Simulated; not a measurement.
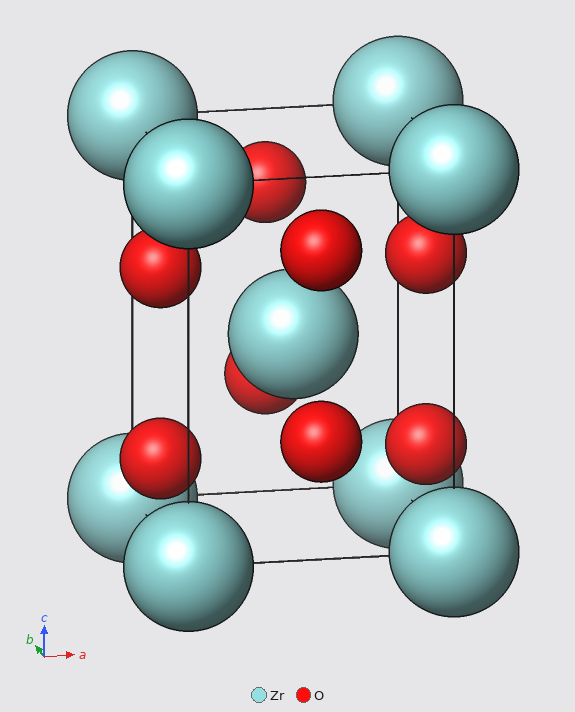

Structure drawing (spheres-only), viewed slightly off an axis. The wireframe shows the simulation cell.

The input file of the run:
```yaml
crystal:
  lattice:
    - [3.6210708607, 0.0, 0.0]
    - [0.0, 3.6210708607, 0.0]
    - [0.0, 0.0, 5.2824584903]
  atoms:
    - { symbol: Zr, position: [0.0, 0.0, 0.0] }
    - { symbol: Zr, position: [0.5, 0.5, 0.5] }
    - { symbol: O, position: [0.0, 0.5, 0.1927881315] }
    - { symbol: O, position: [0.0, 0.5, 0.6927881315] }
    - { symbol: O, position: [0.5, 0.0, 0.3072118685] }
    - { symbol: O, position: [0.5, 0.0, 0.8072118685] }
basis:
  ecutwfc: 420
kpoints:
  mp_grid: { grid: [6, 6, 6] }
  band_path:
    path:
      - [[0.0, 0.0, 0.0], [0.0, 0.5, 0.0], [0.5, 0.5, 0.0], [0.0, 0.0, 0.0], [0.0, 0.0, 0.5], [0.0, 0.5, 0.5], [0.5, 0.5, 0.5], [0.0, 0.0, 0.5]]
      - [[0.0, 0.5, 0.0], [0.0, 0.5, 0.5]]
      - [[0.5, 0.5, 0.0], [0.5, 0.5, 0.5]]
    npoints: 14
hamiltonian:
  xc: pbesol
scf:
  occupations: { method: gaussian, width: 0.02 }
  n_extra_bands: 15
output:
  forces: true
  stress: true
  eigenvalues: true
  populations: true
  dos: { projected: true, de: 0.02, nscf_kmesh: { grid: [9, 9, 9] } }
  bader: true
  write_density: true
  write_potential: true
  elf: true
  volumetric_format: npy
```
Run as:
```sh
dft run input.yaml --threads 2 --pin off --max-ram 5120MiB --backend cpu --events-out ev --progress --plain --runs-dir out
```

Results below were computed with DFT PBEsol, scalar-relativistic, plane waves, PAW; the settings were plane waves up to 420 eV, k-grid 6×6×6, Gaussian smearing of 0.02 eV, no spin polarisation.

### How charged are the atoms, by the Bader scheme?

Zr +2.59 e; O -1.29 e.

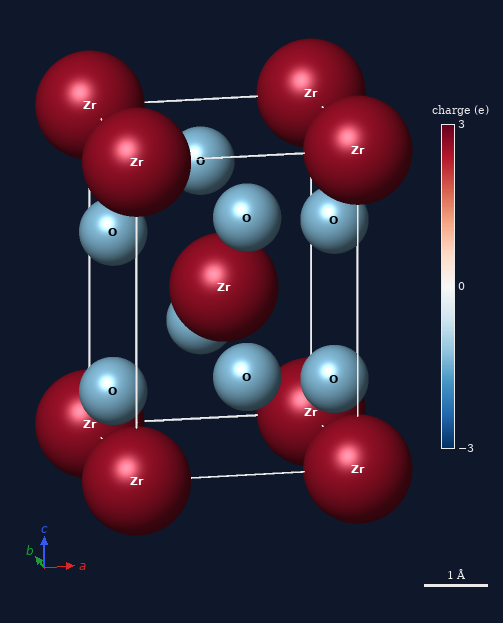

The atoms coloured by those charges.

The initial geometry was a structure as deposited in the Crystallography Open Database. Earlier steps of the study may have refined or changed the cell and positions. It went into a calculation with the program.

At this level of theory the cell isn't at rest (stretched, at -7 GPa), so its distances can differ from those at equilibrium, the more so the softer the solid.

Timing: a run of the PBEsol single point behind this (6 atoms in its input) needed 26 s of wall time on 2 threads of Arm Neoverse V2, with a peak memory of 0.45 GiB. The host was shared, so the time is rough. The program was a development build.
